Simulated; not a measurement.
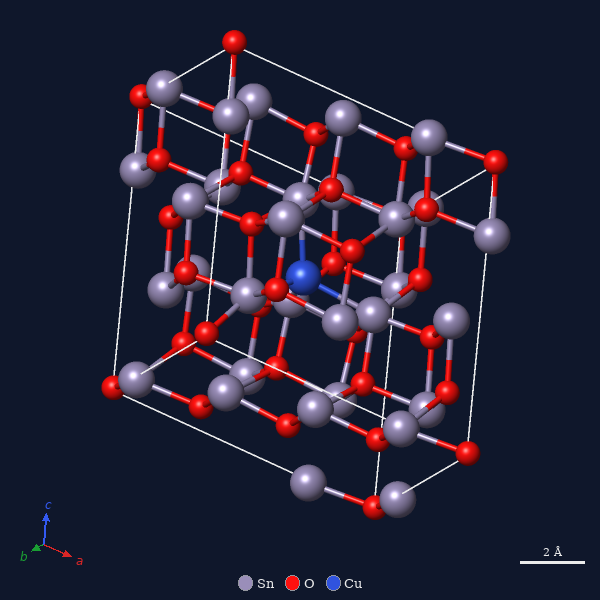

View from a general direction, drawn as a ball-and-stick model. The wireframe shows the supercell. The host is SnO, in a cell of 32 sites, and the cell is neutral.

> Describe the defect.

An interstitial copper atom. It is bonded to four Sn in a distorted tetrahedral arrangement at about 2.5 Å.

Setup: unnamed code, DFT PBE, scalar-relativistic, plane waves, PAW; a kinetic-energy cutoff of 420 eV, 3×3×3 k-mesh, Gaussian smearing of 0.02 eV, collinear spins.

> Is there a net spin in the supercell?

Yes, a net moment of 0.2 μB per cell in this solution.

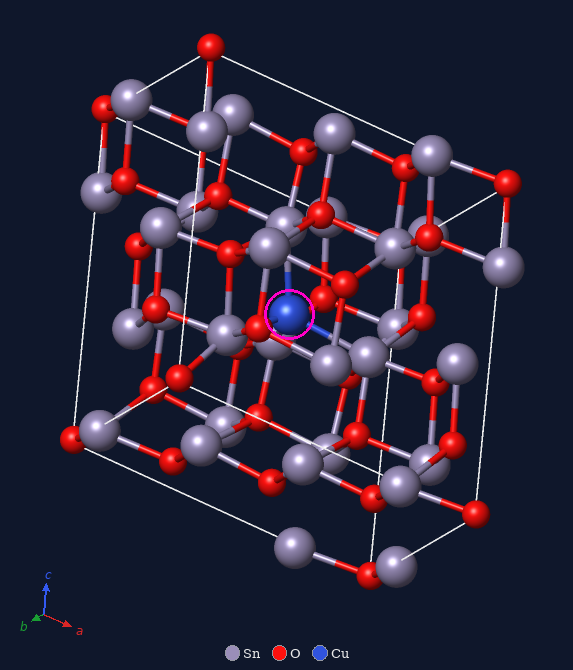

The same cell with a ring at the defect's site.

The atoms were relaxed in the host's cell with DFT PBE, scalar-relativistic, plane waves, PAW.

Time and hardware: the PBE relaxation behind this (33 atoms in its input) needed 89 s of wall time on 4 threads of Intel Xeon 6975P-C (Granite Rapids), with a peak memory of 3.2 GiB. The machine was shared, and the program was a development build.
